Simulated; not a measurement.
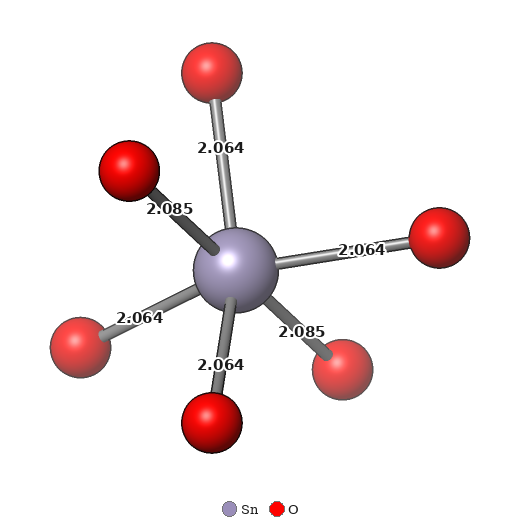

The surroundings of site Sn1 (at 0.000, 0.500, 0.250) in SnO2 (I4_1/amd, No. 141), with bond lengths in Å.

Origin of the cell: the geometry relaxed at fixed volume with DFT PBE, scalar-relativistic, plane waves, PAW.

```xyz
12
Lattice="4.0187 0.0000 0.0000 0.0000 4.0187 0.0000 0.0000 0.0000 10.2206" Properties=species:S:1:pos:R:3 pbc="T T T"
Sn    0.0000    2.0093    2.5552
Sn    0.0000    0.0000    0.0000
O     2.0093    2.0093    3.0252
O     0.0000    2.0093    4.6402
O     0.0000    0.0000    2.0851
O     0.0000    2.0093    0.4701
Sn    2.0093    0.0000    7.6655
Sn    2.0093    2.0093    5.1103
O     0.0000    0.0000    8.1356
O     2.0093    0.0000    9.7505
O     2.0093    2.0093    7.1954
O     2.0093    0.0000    5.5804
```

Bond valence s = exp((R0 − d)/b), R0 fitted to published crystal structures with b = 0.37 Å; R0 in Å: Sn4+–O 1.887.

Calculate the bond-valence sum of Sn1 from the bonds drawn.

4 × 0.620 + 2 × 0.586 = 3.65 v.u., against a formal valence of 4: underbonded (bonds long for this ion) by 0.35.

And over the whole structure?

```
site              x, y, z  formal valence  bond-valence sum  difference
 Sn1  0.000, 0.500, 0.250              +4              3.68       -0.32
  O1  0.500, 0.500, 0.296              −2              1.84       -0.16
```

These sums include all anions within 5 Å. The global instability index (root mean square of the differences over all atoms) is 0.22 v.u.: above 0.2, which by the usual rule of thumb marks a strained structure, or a parameter that doesn't suit the bond. Cells relaxed with PBE tend to have slightly long bonds, which would lower such sums; a cell held at other lengths needn't follow.

Run time: the PBE fixed-volume relaxation behind this (6 atoms in its input) took 67 s on one thread of Arm Neoverse V1. Command: `dft run input.yaml --threads 1 --pin off --max-ram 2560MiB --backend cpu --events-out ev --progress --plain --runs-dir out`. The host was shared, and the program was a development build.
